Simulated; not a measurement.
Band-structure calculation of Fe₃Co

- system: Fe₃Co (P4/mmm, 4 atoms in the cell)
- method: DFT r2SCAN, scalar-relativistic, plane waves, PAW, spin-polarised

The structure derives from a Materials Project entry. Figures and captions count atoms from 1; the log counts them from 0 in places.

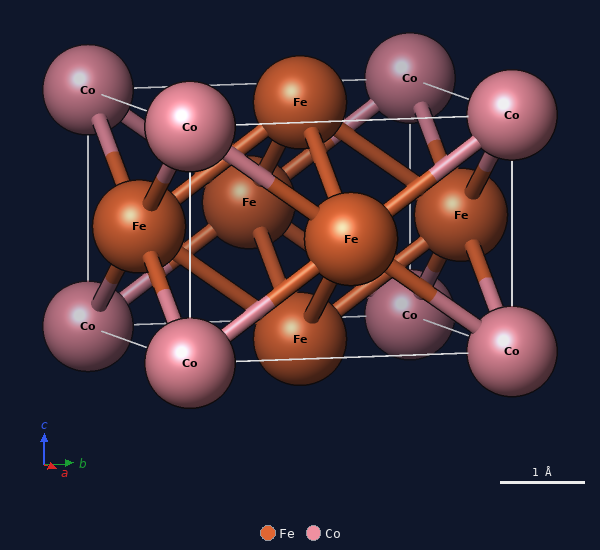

**Figure 1.** The structure (ball-and-stick view of the cell of the calculation, seen slightly off an axis). An atom can appear more than once, as a periodic image.

Input file:
```yaml
crystal:
  lattice:
    - [4.0218191314, 0.0, 0.0]
    - [0.0, 4.0218191314, 0.0]
    - [0.0, 0.0, 2.8356175363]
  atoms:
    - { symbol: Fe, position: [0.5, 0.5, 0.0], spin: 2.96 }
    - { symbol: Fe, position: [0.5, 0.0, 0.5], spin: 3.16 }
    - { symbol: Fe, position: [0.0, 0.5, 0.5], spin: 3.16 }
    - { symbol: Co, position: [0.0, 0.0, 0.0], spin: 2.11 }
basis:
  ecutwfc: 500
kpoints:
  mp_grid: { grid: [10, 10, 14] }
  band_path:
    path:
      - [[0.0, 0.0, 0.0], [0.0, 0.5, 0.0], [0.5, 0.5, 0.0], [0.0, 0.0, 0.0], [0.0, 0.0, 0.5], [0.0, 0.5, 0.5], [0.5, 0.5, 0.5], [0.0, 0.0, 0.5]]
      - [[0.0, 0.5, 0.0], [0.0, 0.5, 0.5]]
      - [[0.5, 0.5, 0.0], [0.5, 0.5, 0.5]]
    npoints: 14
hamiltonian:
  xc: r2scan
scf:
  occupations: { method: gaussian, width: 0.1 }
  n_extra_bands: 10
output:
  forces: true
  stress: true
  eigenvalues: true
  populations: true
  dos: { projected: true, de: 0.02, nscf_kmesh: { grid: [15, 15, 21] } }
  bader: true
magnetization:
  spin_polarized: true
checkpoint:
  read: start.run
  write: ck
  compress: false
  write_wavefunctions: false
  write_every: 100000
```

Command:
```bash
dft run input.yaml --threads 1 --pin off --max-ram 2560MiB --backend cpu --events-out ev --progress --plain --runs-dir out
```

Output:
```
Warning: the band count 43 (scf.n_extra_bands) hosts the net moment |M| = 11.3900 μB (N_el = 65) but caps the reachable moment at 2·n_bands − N_el = 21.0000 μB, below the 46 bands that the automatic rule leaves for it — a moment growing past the seed, or the majority channel's smearing tail, pins there with fewer empty majority states than that count leaves; raise or omit scf.n_extra_bands unless the cap is intended
Warning: checkpoint.read: spin seed differs: saved dc01453da365…, current 05c1ac6ce00d…; the loaded state replaces the seed-built initial guess (but the starting_ns of a DFT+U solve that opens without the state's occupation matrices), so the run may converge into the producing seed's basin, or, where the symmetry group that follows from this deck's starting moments and starting_ns does not hold the saved magnetisation, lose that magnetisation at its first build. Where atoms have moved since the state was saved, this difference can also decide whether moments are moved with them. A self-consistent run of this deck without the state starts from its starting moments and, under a DFT+U term, its starting_ns
scf.n_extra_bands = 10 over 33 filled bands (N_el = 65.0): the run solves 43 bands
Engine: dft, x86_64-unknown-linux-gnu
Pseudopotentials: kind: paw
Pseudopotential: Fe, paw, valence charge 16, recommended cutoff 500 eV (meta_gga), Fe.paw
Pseudopotential: Co, paw, valence charge 17, recommended cutoff 500 eV (meta_gga), Co.paw
Functional definition: r2SCAN
  parameter k0 = 0.174
  parameter k1 = 0.065
  parameter a1 = 4.9479
  exchange = r2scan_x(k0 = k0, k1 = k1, a1 = a1)
  correlation = r2scan_c
Crystal: 4 atoms, lattice volume = 45.866 Å³
Basis set: ecut = 500 eV, 1163 PW (Γ), exchange–correlation on 120×120×96 points (64 copies of the dense FFT grid, shifted against one another)
Bands: 43, of which v1, the nominal top of the filled ones, is band 33 counted from 1 (32 counted from 0)
Symmetry: 16 space group operations
Space group: P4/mmm (ITA 123), of the structure as read, at distance tolerance 3.6e-5 Å
Magnetic group: BNS 123.339 (UNI 999), of the structure as read, at distance tolerance 3.6e-5 Å
k-points: 168 of 1400
Non-local potential: Fe, projectors of the file, l = 0: 3, l = 1: 2, l = 2: 3, l = 3: 1
Non-local potential: Co, projectors of the file, l = 0: 3, l = 1: 2, l = 2: 3, l = 3: 1
PAW form: soft (Blöchl's): semilocal exchange-correlation on the pseudo side does not see the compensation charge
PAW frozen core: Fe, regenerated for the run's functional (the file was generated under x = pbe(κ = 0.804, μ = 0.2195149727645171), c = pbe(β = 0.06672455060314922))
PAW frozen core: Co, regenerated for the run's functional (the file was generated under x = pbe(κ = 0.804, μ = 0.2195149727645171), c = pbe(β = 0.06672455060314922))
PAW one-centre angular grid: Fe, 590 points (default); XC on 160 Gauss nodes
PAW one-centre angular grid: Co, 590 points (default); XC on 160 Gauss nodes
Initial density: read from a saved state, or passed on in memory by an earlier SCF of this step, an earlier step, the calling program or the single point that the run made first
Stability of the state it starts from, as read at its close in the collinear treatment: not read, because the mixer in use, unlike msr1, does not test its closes by its own steps (another_mixer); its run was given moments
Starting moments: Σ|m| = 11.39 μB on 4 of 4 sites; this step starts from the density that it was given
Initial wavefunctions: pseudopotential atomic-orbital guess
Functional: x = r2scan, c = r2scan; τ floored in thin density (d = 2e-4 eV/Å³)
iter 1 solved again at ethr=9.46e-9 eV; its pass at ethr=3.10e-3 eV (dr2=6.15e-6 eV) is discarded
SCF iter   1: F=—  HF=-18589.739994 eV  |F-HF|=—  |Δ(HF+E_count)|=         —  Δρ=3.88e-7 (↑2.92e-7 ↓3.88e-7)  dr2=6.85e-11  dr2_τ=1.60e-12  dr2_m=2.67e-11  M=9.790 μB ∫|m|=11.042 μB  β_m=1.20  ethr=9.46e-9  ⟨swp⟩=4.3  Hψ=104353  notcnv=0
eigensolver tolerance schedule: the retry pair's looser diagonalisation over-reported the residual by 89704.19 of it (diagonalisation noise at 0.38 of the residual, at the tolerance the schedule requests for it); recorded, not acted on — ethr = c·dr2/N_el stays at c = 1.0e-1
preconditioner: auto → Kerker (q_TF=auto, 2.892 Å⁻¹)  [metal: Δε(μ)=0.009 eV  Ē_g=7.617 eV  σ=0.100 eV  W_gap=0.05  n_scr=18 (ndim 8)  ℏωp=31.5 eV  f_vac=0.000  D(μ)=1.30/eV (n_scr^D=10)]
spin=Collinear: Kerker preconditioning applied to the charge; magnetization (m = ρ↑ − ρ↓) channel mixes plain (no charge-response kernel on spin).
SCF iter   2: F=-18589.739994 eV  HF=-18589.739994 eV  |F-HF|=1.16e-10  |Δ(HF+E_count)|=   4.15e-7  Δρ=6.41e-7 (↑2.56e-7 ↓6.41e-7)  dr2=1.46e-10  dr2_τ=2.86e-12  dr2_m=5.97e-11  M=9.790 μB ∫|m|=11.042 μB  ethr=1.00e-12  ⟨swp⟩=6.4  Hψ=52031  notcnv=0
SCF 1 converged in 2 iterations: F = -18589.739994 eV  dr2 = 1.46e-10
  greatest PAW one-centre occupation: 1.005 electrons in one spin orbital (limit 2), on the Fe atom at site 1 (counted from 0), in its partial waves of l = 1
this state was not tested for a lower state beside it, because the mixer in use, unlike msr1, does not test its closes by its own steps (another_mixer; see scf.mixing.algorithm and scf.lower_state_search)
NSCF: frozen V_eff on 129 k-points
NSCF: frozen V_eff on 396 k-points
SCF converged after 2 iterations
Magnetization: 9.7904 μB (37.3952 up, 27.6048 down)
Absolute magnetization: 11.0463 μB (∫|ρ↑−ρ↓|, with the PAW one-centre terms)
Spin contamination: 0.4334 ħ² per cell (⟨S²⟩ above its minimum at these occupations)
Per-site moments (μB) at R_I (Å): [(2.6947749332327953, 1.0149460849353902), (2.8749477706511484, 1.0149460849353902), (2.8749477706511497, 1.0149460849353902), (1.9220324644117714, 1.0149460849353902)]
Free energy (F): -18589.739994 eV
Harris-Foulkes:  -18589.739994 eV  (|F-HF|=1.16e-10)
Internal energy: -18589.733472 eV  (E = F + TS)
E sigma→0 (E₀):  -18589.736733 eV
Entropy (-TS):   -0.006522 eV (-1.631 meV/atom)
Fermi energy:    18.195384 eV
--- Per-component energies (eV) ---
  E_band       = -997.910156
  E_kinetic    = 1500.078462
  E_local      = -9154.434441  (includes V_loc(G=0)·N_el)
  E_nonlocal   = 1125.303125
  E_hartree    = 3842.979546
  E_xc         = -496.671090
  E_vxc        = -733.306827  (∫ρ·V_xc dr)
  E_paw        = -5661.502373  (= ΣΔE_a)
  E_vpaw       = -1472.509651  (= ΣTr[D̂ρ^β])
  E_aug_tail   = 0.000824  (compensation charges beyond the density's cutoff)
  E_vtau       = 50.998736  (kinetic-family band-sum trace: ∫τ·v_τ [+ j·A + Jᵃ·Aᵃ] dr)
  E_ewald      = -9744.323894
  E_core_change = -1.163631  (= ΣΔE_core)
  E_smearing   = -0.006522  (= −TS)
  E_closure    = 0.000000  (closes the sum)
  Σ components = -18589.739994   (vs F -18589.739994, Δ=0.00e0)
--- Forces (eV/Å), atoms counted from 1 ---
  atom   1  Fe     0.00000000     0.00000000     0.00000000
  atom   2  Fe     0.00000000    -0.00000000     0.00000000
  atom   3  Fe    -0.00000000     0.00000000     0.00000000
  atom   4  Co     0.00000000    -0.00000000     0.00000000
  max |Σ_I F_I| component: 5.05e-29 eV/Å
--- Stress (GPa, compression-positive) ---
        0.002269       0.000000       0.000000
        0.000000       0.002269       0.000000
        0.000000       0.000000       0.008412
  P = ⅓ Tr σ = 0.0043 GPa (0.043 kbar)
--- Band table (eV; the first three rows and the last of 336) ---
  k-point 0 ↑: bands = ["-82.0566", "-74.2298", "-74.2161", "-73.7219", "-43.8569", "-43.8569", "-43.8410", "-39.0142", "-39.0142", "-38.8929", "-38.8659", "-38.8659", "-38.8650", "-38.3651", "-38.3617", "-38.3617", "9.2684", "12.4701", "12.5678", "12.6152", "12.6250", "13.9660", "13.9660", "14.9465", "14.9821", "14.9821", "15.8421", "15.8874", "16.1682", "16.2023", "16.3239", "16.4217", "17.1730", "17.1730", "17.2951", "17.6669", "17.6669", "18.4791", "18.4791", "24.8906", "25.0138", "28.0076", "28.0076"]
  k-point 1 ↑: bands = ["-82.0565", "-74.2294", "-74.2159", "-73.7219", "-43.8566", "-43.8566", "-43.8429", "-39.0139", "-39.0139", "-38.8951", "-38.8680", "-38.8631", "-38.8631", "-38.3692", "-38.3643", "-38.3643", "9.3772", "12.5305", "12.6101", "12.6694", "12.6979", "13.9578", "13.9578", "14.9742", "14.9816", "14.9816", "15.8544", "15.8599", "16.1755", "16.2040", "16.3389", "16.4077", "16.9318", "16.9318", "17.2651", "17.3203", "17.3203", "19.0845", "19.0845", "24.9119", "25.0342", "27.2915", "28.2043"]
  k-point 2 ↑: bands = ["-82.0561", "-74.2281", "-74.2152", "-73.7217", "-43.8556", "-43.8556", "-43.8481", "-39.0129", "-39.0129", "-38.9013", "-38.8764", "-38.8551", "-38.8551", "-38.3806", "-38.3720", "-38.3720", "9.6987", "12.6946", "12.7361", "12.8320", "12.9069", "13.9373", "13.9373", "14.9832", "14.9832", "15.0562", "15.7695", "15.8894", "16.1951", "16.2087", "16.3146", "16.3146", "16.3753", "16.3826", "17.0202", "17.0202", "17.1769", "20.0757", "20.0757", "24.9822", "25.1019", "25.5641", "28.7721"]
  k-point 167 ↓: bands = ["-78.8464", "-69.7833", "-69.7833", "-69.5561", "-40.7433", "-40.7034", "-40.7034", "-34.7105", "-34.6417", "-34.6417", "-34.5589", "-34.4802", "-34.4638", "-34.2174", "-34.2174", "-34.1744", "14.2011", "14.2046", "14.2046", "14.3509", "16.2149", "16.5571", "16.5571", "16.8438", "17.7776", "17.9306", "17.9306", "18.0883", "19.7560", "19.8882", "20.1404", "20.1404", "20.7429", "20.8344", "20.9802", "20.9802", "21.0994", "21.2372", "21.2372", "21.5181", "26.8228", "27.1306", "27.1306"]
--- Löwdin populations: 4 sites ---
  site symbol       q [e]    m [muB]
     0     Fe     15.7910     2.7172
     1     Fe     15.7169     2.8846
     2     Fe     15.7169     2.8846
     3     Co     16.7307     1.8737
  spilling = 0.016069 (of n_electrons = 65.000000)
--- Bader charges: 4 sites ---
  site symbol  charge [e]  shift [e]    m [muB]
     0     Fe     -0.0089     0.0000     2.5622
     1     Fe      0.1338     0.0006     2.7599
     2     Fe      0.1338     0.0006     2.7599
     3     Co     -0.2587     0.0012     1.7084
  estimated error of the sums over rays = 7.1e-4 e
```

File bader_charges.tsv:
```
# site	symbol	x_ang	y_ang	z_ang	partial_charge_e	electrons	volume_ang3	relative_density_drop	shared_charge_e	partial_wave_shift_e	spin_moment_mub
# quadrature_error_electrons = 7.1e-4
0	Fe	2.0109	2.0109	0.0000	-0.00894	26.00894	11.48	-	-0.00894	0.00004	2.56220
1	Fe	2.0109	0.0000	1.4178	0.13382	25.86618	11.21	-	0.13382	0.00058	2.75987
2	Fe	0.0000	2.0109	1.4178	0.13382	25.86618	11.21	-	0.13382	0.00058	2.75987
3	Co	0.0000	0.0000	0.0000	-0.25870	27.25870	11.97	-	-0.25870	0.00119	1.70843
```

File populations.tsv:
```
# site	symbol	l	j	q_up	q_dn
# orbitals = lowdin
# n_electrons = 65.000000
# spilling = 0.016069
0	Fe	0_3S	-	0.992838	0.993200
0	Fe	0_4S	-	0.442844	0.510654
0	Fe	1_3P	-	2.998436	2.997898
0	Fe	2_3D	-	4.819984	2.035105
1	Fe	0_3S	-	0.993016	0.993591
1	Fe	0_4S	-	0.448565	0.512728
1	Fe	1_3P	-	2.998515	2.998300
1	Fe	2_3D	-	4.860693	1.911530
2	Fe	0_3S	-	0.993016	0.993591
2	Fe	0_4S	-	0.448565	0.512728
2	Fe	1_3P	-	2.998515	2.998300
2	Fe	2_3D	-	4.860693	1.911530
3	Co	0_3S	-	0.993431	0.993597
3	Co	0_4S	-	0.443253	0.524195
3	Co	1_3P	-	2.998779	2.998297
3	Co	2_3D	-	4.866703	2.912407
```

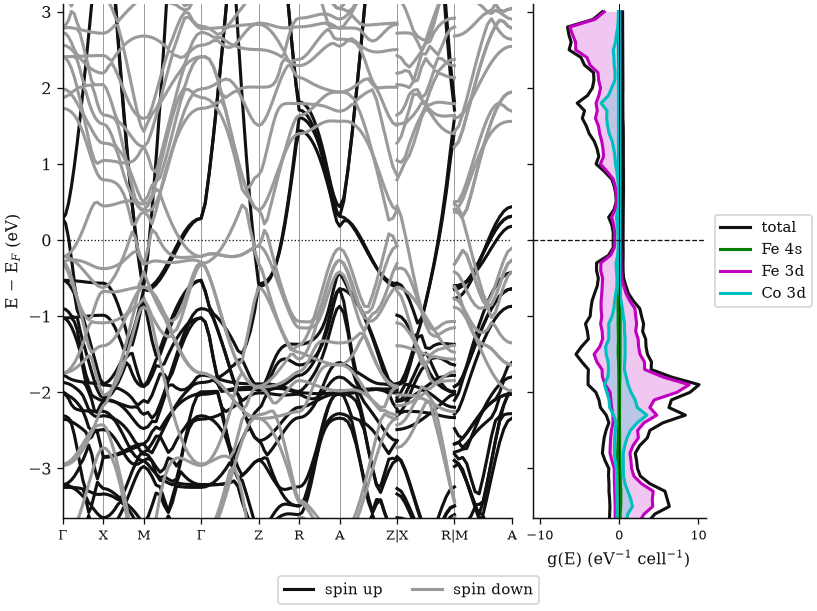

**Figure 2.** Band structure along Γ–X–M–Γ–Z–R–A–Z|X–R|M–A and density of states (projected on Löwdin-orthogonalised atomic shells), with energies from the Fermi level. Bands cross the Fermi level: a metal at this level of theory.

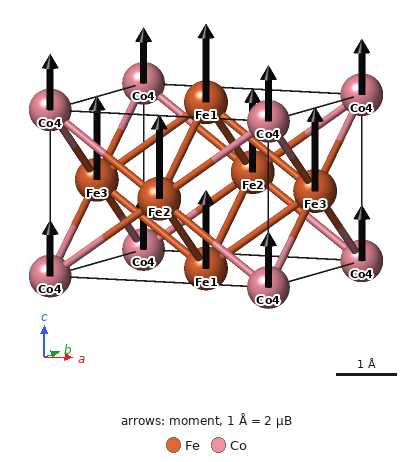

**Figure 3.** Magnetic moments of the sites as black arrows (ball-and-stick view of the cell of the calculation, seen slightly off an axis; atoms are numbered from 1 in the order of the input); small moments hardly show. The run is collinear, so the axis drawn is arbitrary. Site moments: Fe2, Fe3 (2.87 μB); Fe1 (2.69 μB); Co4 (1.92 μB). They are counted near the atoms and needn't add up to the moment of the cell.

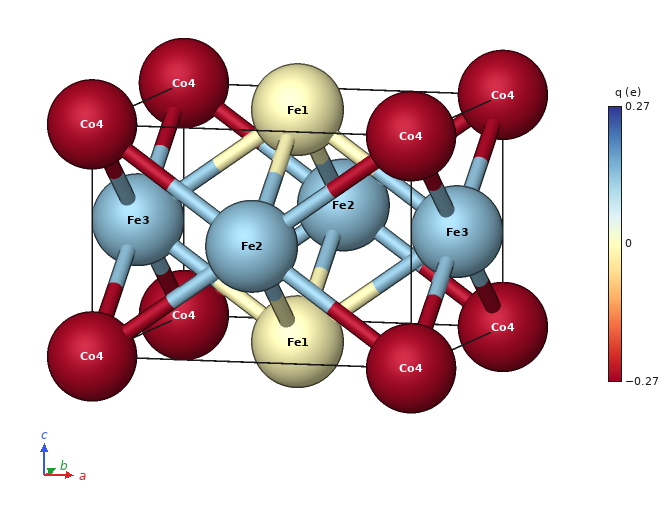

**Figure 4.** Bader charges, as the colour of each atom (ball-and-stick view of the cell of the calculation, seen slightly off an axis; atoms are numbered from 1 in the order of the input). By element: Fe −0.01 to +0.13 and Co −0.26 e.

Results in brief:

- outcome: converged
- space group (tolerance 0.01 Å): P4/mmm (123)
- electrons treated: 65
- free energy: −18589.7400 eV
- Fermi energy: 18.195 eV
- gap on the k-point mesh: none (metallic)
- net moment of the cell: 9.79 μB
- integrated absolute moment: 11.05 μB
- pressure: 0.00 GPa
- largest force (length of the vector): under 0.001 eV/Å
- hardware: 1 thread of Intel Xeon @ 2.50GHz (Skylake/Cascade Lake), 189 GiB of memory available, shared host
- wall time: 6.8 min
- peak memory: 1.1 GiB

Remarks:

The electronic state found may not be the lowest one. Notes on the run: no lower state was ruled out.
